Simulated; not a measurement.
## Mending a geometry relaxation on Al2Cu

System: Al2Cu (P1, 3 atoms in the cell).
Method of the first run: DFT r2SCAN, scalar-relativistic, plane waves, PAW, no spin polarisation.

The structure derives from a Materials Project entry. The run did not end well. Text and figures count atoms from 1; the logs count them from 0 in places.

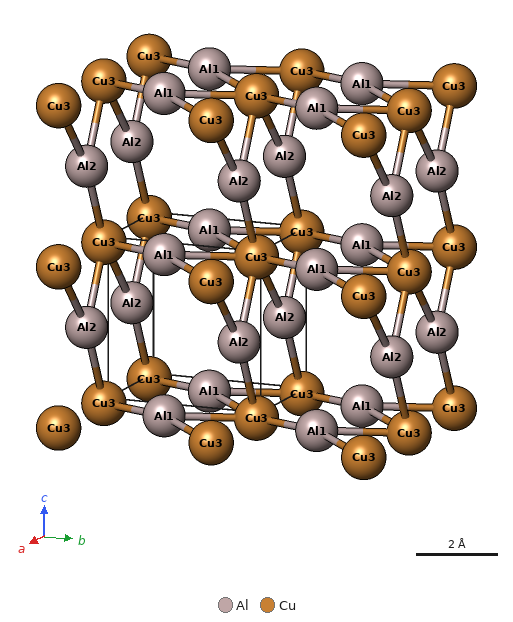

Fig. 1: The structure as given in the input (ball-and-stick view of the cell of the calculation, set on other vectors, repeated 2 × 2 × 2, seen slightly off an axis; atoms are numbered from 1 in the order of the input). An atom can appear more than once, as a periodic image.

## Input, the first run
```yaml
crystal:
  lattice:
    - [4.105182, 0.0, 0.0]
    - [0.0, 4.105182, 0.0]
    - [0.0, 0.0, 2.891313]
  atoms:
    - { symbol: Al, position: [0.5166496157, 0.0136165787, 0.5050751731] }
    - { symbol: Al, position: [0.0062199064, 0.5144214409, 0.4969152411] }
    - { symbol: Cu, position: [-0.0109561314, -0.0260262672, 0.0572405625] }
basis:
  ecutwfc: 500
kpoints:
  mp_grid: { grid: [6, 6, 8] }
hamiltonian:
  xc: r2scan
scf:
  occupations: { method: gaussian, width: 0.1 }
output:
  forces: true
  stress: true
  eigenvalues: true
relax:
  adjacent_minimum: "off"
  f_tol: 0.005
  max_steps: 2
  cell: { stress_tol: 0.05 }
```

Command:
```bash
dft run input.yaml --threads 1 --pin off --max-ram 2560MiB --backend cpu --events-out ev --progress --plain --runs-dir out
```

Hardware: 1 thread of Intel Xeon @ 2.90GHz (Ice Lake), 16 GiB of memory available, shared host.

## Output, shortened to warnings, some set-up lines, iterations and results (the first run)
```
Error: variable-cell relaxation did not converge after 2 steps: max|allowed force component| = 7.24e-1 eV/Å (threshold 5.0e-3), largest principal stress residual = 3.58e0 GPa on the free part of the cell (threshold 5.0e-2). Raise `relax.max_steps` over both its present limit and 2, loosen the thresholds, or start from a cell closer to the target (`relax.cell.p_target` or …
Basis set: ecut = 500 eV, 1243 PW (Γ), exchange–correlation on 120×120×96 points (64 copies of the dense FFT grid, shifted against one another)
Symmetry: 1 space group operations
k-points: 148 of 288 (time reversal used)
Initial density: superposition of atomic densities (neutral atoms: chi_scale 0, normalization atom), corrected by the library's trained network
[...]
SCF iter   1: F=—  HF=-7711.934399 eV  |F-HF|=—  |Δ(HF+E_count)|=         —  Δρ=1.93e-2  dr2=1.28e-1  dr2_τ=1.06e-2  ethr=1.77e-3  ⟨swp⟩=5.3  Hψ=13079  notcnv=0
SCF iter   2: F=—  HF=-7711.957280 eV  |F-HF|=—  |Δ(HF+E_count)|=   2.29e-2  Δρ=1.47e-2  dr2=5.51e-2  dr2_τ=6.75e-4  ethr=5.11e-4  ⟨swp⟩=2.0  Hψ=5418  notcnv=0  defer=44
SCF iter   3: F=—  HF=-7711.940011 eV  |F-HF|=—  |Δ(HF+E_count)|=   1.73e-2  Δρ=4.03e-3  dr2=8.88e-3  dr2_τ=2.71e-5  ethr=2.20e-4  ⟨swp⟩=2.0  Hψ=4177  notcnv=0  defer=44
SCF iter   4: F=—  HF=-7711.938125 eV  |F-HF|=—  |Δ(HF+E_count)|=   1.89e-3  Δρ=1.12e-3  dr2=4.68e-4  dr2_τ=5.73e-6  ethr=3.55e-5  ⟨swp⟩=1.1  Hψ=3720  notcnv=0  defer=39
SCF iter   5: F=—  HF=-7711.938172 eV  |F-HF|=—  |Δ(HF+E_count)|=   4.66e-5  Δρ=5.29e-4  dr2=1.30e-4  dr2_τ=7.31e-7  ethr=1.87e-6  ⟨swp⟩=2.1  Hψ=3428  notcnv=0  defer=39
[... 13 lines ...]
SCF iter   9: F=—  HF=-7712.094342 eV  |F-HF|=—  |Δ(HF+E_count)|=   3.59e-8  Δρ=4.27e-6  dr2=9.08e-9  dr2_τ=8.00e-11  ethr=1.22e-9  ⟨swp⟩=2.6  Hψ=3973  notcnv=0  defer=27
SCF iter  10: F=—  HF=-7712.094342 eV  |F-HF|=—  |Δ(HF+E_count)|=   4.82e-9  Δρ=9.04e-7  dr2=3.33e-10  dr2_τ=1.83e-12  ethr=3.63e-11  ⟨swp⟩=2.0  Hψ=3755  notcnv=0  defer=27
SCF iter  11: F=-7712.094342 eV  HF=-7712.094342 eV  |F-HF|=3.64e-12  |Δ(HF+E_count)|=  7.46e-11  Δρ=1.68e-7  dr2=1.44e-11  dr2_τ=1.08e-13  ethr=1.00e-12  ⟨swp⟩=5.5  Hψ=13238 …
SCF 2 converged in 11 iterations: F = -7712.094342 eV  dr2 = 1.44e-11
relax step   2: F+E_penalty+E_count = -7712.09434191 eV  Δ(F+E_penalty+E_count) = -1.562e-1 eV  max|allowed force component| = 7.240e-1 eV/Å  Δτ_max = 0.0534 Å  P = +1.417 …
Step failed. What follows is not a result of the run: it is the report of the last solve that finished, which converged after 11 SCF iterations.
Free energy (F): -7712.094342 eV
Harris-Foulkes:  -7712.094342 eV  (|F-HF|=3.64e-12)
Internal energy: -7712.090355 eV  (E = F + TS)
E sigma→0 (E₀):  -7712.092349 eV
Entropy (-TS):   -0.003987 eV (-1.329 meV/atom)
Fermi energy:    9.818467 eV
--- Per-component energies (eV) ---
  E_band       = -519.126035
  E_kinetic    = 346.353906
  E_local      = -6176.196305  (includes V_loc(G=0)·N_el)
  E_nonlocal   = 408.664443
  E_hartree    = 2783.819260
  E_xc         = -158.201505
  E_vxc        = -189.079400  (∫ρ·V_xc dr)
  E_paw        = -2619.289689  (= ΣΔE_a)
  E_vpaw       = -488.534181  (= ΣTr[D̂ρ^β])
  E_aug_tail   = 0.000132  (compensation charges beyond the density's cutoff)
  E_vtau       = 12.026867  (kinetic-family band-sum trace: ∫τ·v_τ [+ j·A + Jᵃ·Aᵃ] dr)
  E_ewald      = -2296.819274
  E_core_change = -0.421324  (= ΣΔE_core)
  E_smearing   = -0.003987  (= −TS)
  E_closure    = 0.000000  (closes the sum)
  Σ components = -7712.094342   (vs F -7712.094342, Δ=0.00e0)
--- Forces (eV/Å), atoms counted from 1 ---
  atom   1  Al    -0.41133675    -0.08077467     0.31280209
  atom   2  Al    -0.01828265    -0.63896783     0.41121274
  atom   3  Cu     0.42961720     0.71974190    -0.72401477
  max |Σ_I F_I| component: 2.21e-6 eV/Å
--- Stress (GPa, compression-positive) ---
        1.567848      -0.445593      -0.921697
       -0.445593       2.914308      -1.573483
       -0.921697      -1.573484      -0.305821
  P = ⅓ Tr σ = 1.3921 GPa (13.921 kbar)
End of that report.
Error: variable-cell relaxation did not converge after 2 steps: max|allowed force component| = 7.24e-1 eV/Å (threshold 5.0e-3), largest principal stress residual = 3.58e0 GPa on the free part of the cell (threshold 5.0e-2). Raise `relax.max_steps` over both its present limit and 2, loosen the …
```

### What should be changed in this input?

The run did not converge: “variable-cell relaxation did not converge after 2 steps: max|allowed force component| = 7.24e-1 eV/Å (threshold 5.0e-3), largest principal stress residual = 3.58e0 GPa on the free part of the cell (threshold 5.0e-2). Raise `relax.max_steps` over both its present limit and 2, loosen the thresholds, or start from a cell closer to the target (`relax.cell.p_target` or `relax.cell.sigma_target`) …” Its last values aren't those of a finished run.

A run of the same system that converges differs from this input as follows (lines with − go, lines with + come):
```diff
-  max_steps: 2
+  max_steps: 100
```

## Output, shortened to warnings, some set-up lines, iterations and results (the second run)
```
Basis set: ecut = 500 eV, 1243 PW (Γ), exchange–correlation on 120×120×96 points (64 copies of the dense FFT grid, shifted against one another)
Symmetry: 1 space group operations
k-points: 148 of 288 (time reversal used)
Initial density: superposition of atomic densities (neutral atoms: chi_scale 0, normalization atom), corrected by the library's trained network
[...]
SCF iter   1: F=—  HF=-7711.934399 eV  |F-HF|=—  |Δ(HF+E_count)|=         —  Δρ=1.93e-2  dr2=1.28e-1  dr2_τ=1.06e-2  ethr=1.77e-3  ⟨swp⟩=5.3  Hψ=13079  notcnv=0
SCF iter   2: F=—  HF=-7711.957280 eV  |F-HF|=—  |Δ(HF+E_count)|=   2.29e-2  Δρ=1.47e-2  dr2=5.51e-2  dr2_τ=6.75e-4  ethr=5.11e-4  ⟨swp⟩=2.0  Hψ=5418  notcnv=0  defer=44
SCF iter   3: F=—  HF=-7711.940011 eV  |F-HF|=—  |Δ(HF+E_count)|=   1.73e-2  Δρ=4.03e-3  dr2=8.88e-3  dr2_τ=2.71e-5  ethr=2.20e-4  ⟨swp⟩=2.0  Hψ=4177  notcnv=0  defer=44
SCF iter   4: F=—  HF=-7711.938125 eV  |F-HF|=—  |Δ(HF+E_count)|=   1.89e-3  Δρ=1.12e-3  dr2=4.68e-4  dr2_τ=5.73e-6  ethr=3.55e-5  ⟨swp⟩=1.1  Hψ=3720  notcnv=0  defer=39
SCF iter   5: F=—  HF=-7711.938172 eV  |F-HF|=—  |Δ(HF+E_count)|=   4.66e-5  Δρ=5.29e-4  dr2=1.30e-4  dr2_τ=7.31e-7  ethr=1.87e-6  ⟨swp⟩=2.1  Hψ=3428  notcnv=0  defer=39
[... 45 lines ...]
SCF iter   4: F=—  HF=-7712.185185 eV  |F-HF|=—  |Δ(HF+E_count)|=   1.72e-7  Δρ=2.05e-6  dr2=6.41e-10  dr2_τ=3.96e-11  ethr=4.73e-10  ⟨swp⟩=2.1  Hψ=3608  notcnv=0
SCF iter   5: F=—  HF=-7712.185185 eV  |F-HF|=—  |Δ(HF+E_count)|=  5.61e-10  Δρ=1.60e-6  dr2=5.83e-10  dr2_τ=6.01e-11  ethr=2.57e-12  ⟨swp⟩=2.0  Hψ=4368  notcnv=0
SCF iter   6: F=-7712.185185 eV  HF=-7712.185185 eV  |F-HF|=1.36e-11  |Δ(HF+E_count)|=   2.01e-9  Δρ=2.45e-7  dr2=1.86e-11  dr2_τ=8.16e-13  ethr=1.00e-12  ⟨swp⟩=4.9  Hψ=12343 …
SCF 6 converged in 6 iterations: F = -7712.185185 eV  dr2 = 1.86e-11
relax step   6: F+E_penalty+E_count = -7712.18518494 eV  Δ(F+E_penalty+E_count) = +1.103e-4 eV  max|allowed force component| = 1.227e-4 eV/Å  Δτ_max = 0.0000 Å  P = -0.001 …
basis re-selected at this cell: Δ(F+E_penalty+E_count) = +1.103e-4 eV, ΔP = -0.002 GPa vs the last step (what re-selecting the basis moved, of the pressure what is left beyond the Pulay correction that the steps carried, after the strain that the cell walked since its last selection, with what the …
SCF converged after 6 iterations
Free energy (F): -7712.185185 eV
Harris-Foulkes:  -7712.185185 eV  (|F-HF|=1.36e-11)
Internal energy: -7712.182079 eV  (E = F + TS)
E sigma→0 (E₀):  -7712.183632 eV
Entropy (-TS):   -0.003106 eV (-1.035 meV/atom)
Fermi energy:    9.735415 eV
--- Per-component energies (eV) ---
  E_band       = -520.314817
  E_kinetic    = 345.893432
  E_local      = -6201.278353  (includes V_loc(G=0)·N_el)
  E_nonlocal   = 408.662494
  E_hartree    = 2795.936522
  E_xc         = -158.010818
  E_vxc        = -188.776268  (∫ρ·V_xc dr)
  E_paw        = -2619.348764  (= ΣΔE_a)
  E_vpaw       = -488.674121  (= ΣTr[D̂ρ^β])
  E_aug_tail   = 0.000144  (compensation charges beyond the density's cutoff)
  E_vtau       = 11.984486  (kinetic-family band-sum trace: ∫τ·v_τ [+ j·A + Jᵃ·Aᵃ] dr)
  E_ewald      = -2283.615411
  E_core_change = -0.421324  (= ΣΔE_core)
  E_smearing   = -0.003106  (= −TS)
  E_closure    = 0.000000  (closes the sum)
  Σ components = -7712.185185   (vs F -7712.185185, Δ=0.00e0)
--- Forces (eV/Å), atoms counted from 1 ---
  atom   1  Al     0.00001927    -0.00012227     0.00003729
  atom   2  Al    -0.00002127     0.00000131     0.00003313
  atom   3  Cu     0.00000208     0.00012216    -0.00007174
  max |Σ_I F_I| component: 1.33e-6 eV/Å
--- Stress (GPa, compression-positive) ---
       -0.003935       0.011197       0.001519
        0.011197       0.003582       0.001128
        0.001519       0.001128      -0.001415
  P = ⅓ Tr σ = -0.0006 GPa (-0.006 kbar)
--- Relaxed structure (5 steps of the walk, 5 accepted, 1 SCFs on fresh bases) ---
  F+E_penalty+E_count = -7712.18518494 eV   max|allowed force component| = 1.227e-4 eV/Å   (the final SCF, on the basis selected at the relaxed cell)
  cell:  # Å, volume = 47.6985 Å³
[...]
```

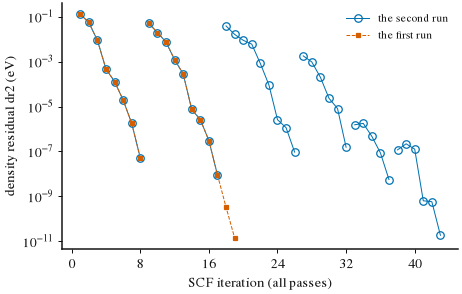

Fig. 2: Convergence of the two runs: density residual dr2 against the SCF iteration. A break in a curve parts two SCF passes. The second run takes 43 iterations in all, and the first run stops after 19.

## The two runs side by side

| quantity | the first run | the second run |
| --- | --- | --- |
| outcome | not converged | converged |
| free energy per atom (eV) | – | −2570.7284 |
| gap on the mesh (eV) | – | 0.00 |
| pressure (GPa) | – | 0.00 |
| volume per atom (Å³) | – | 15.90 |
| largest force (eV/Å) | – | 0.000 |
| SCF iterations | – | 43 |
| irreducible k-points | – | 148 |
| wall time (shared host) | 39 s | 1.7 min |
